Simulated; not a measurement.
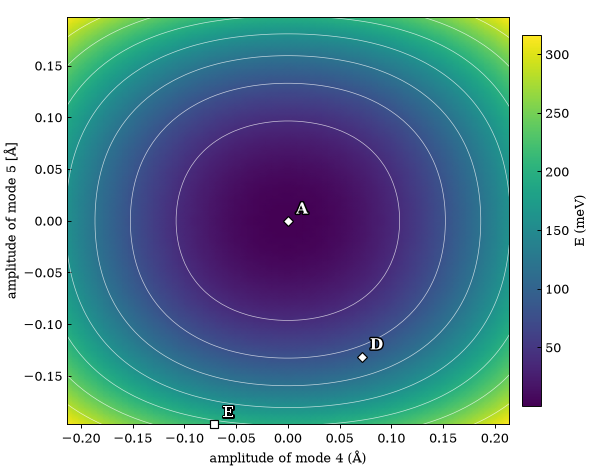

Ti (P6/mmm, No. 191; 3 atoms in the cell). 
- The energy is mapped over two normal modes frozen in (zone-centre modes of the 3-atom cell of this scan).
- The first coordinate is: amplitude of mode 4 (136 cm⁻¹), largest displacement; the second: amplitude of mode 5 (171 cm⁻¹), largest displacement.
- Nothing is relaxed (the cell and all other modes fixed).
- The scan uses a 7 × 7 grid; 16 points were computed and 33 follow by symmetry.
- Points are written as (first, second).
- Energies are in meV per cell, from the lowest grid point.
- The calculation used DFT LDA, scalar-relativistic, plane waves, PAW. Settings: cutoff 520 eV, k-mesh 12×12×14 in the order of the run's cell vectors, gaussian smearing 0.15 eV, no spin polarisation.

In the figure: a smooth colour map with a few white contour lines, lettered points. Between grid points the surface is interpolated.

What kind of point is each of A, D: minimum, saddle, maximum or slope?

A: minimum; D: on a slope. (In these two coordinates alone; a stationary point may lie a little off the grid point.)

Rank the lettered points by energy, lowest first.

A (0 meV), D (93 meV), E (210 meV).

PAW datasets: the set soft_1.

The run behind this (3 atoms in its input) took 15 min of wall time on 2 threads of Arm Neoverse N1. Command: `dft run input.yaml --threads 2 --pin off --max-ram 4096MiB --backend cpu --events-out ev --progress --plain --runs-dir out`. The host was shared, and the program was a development build.
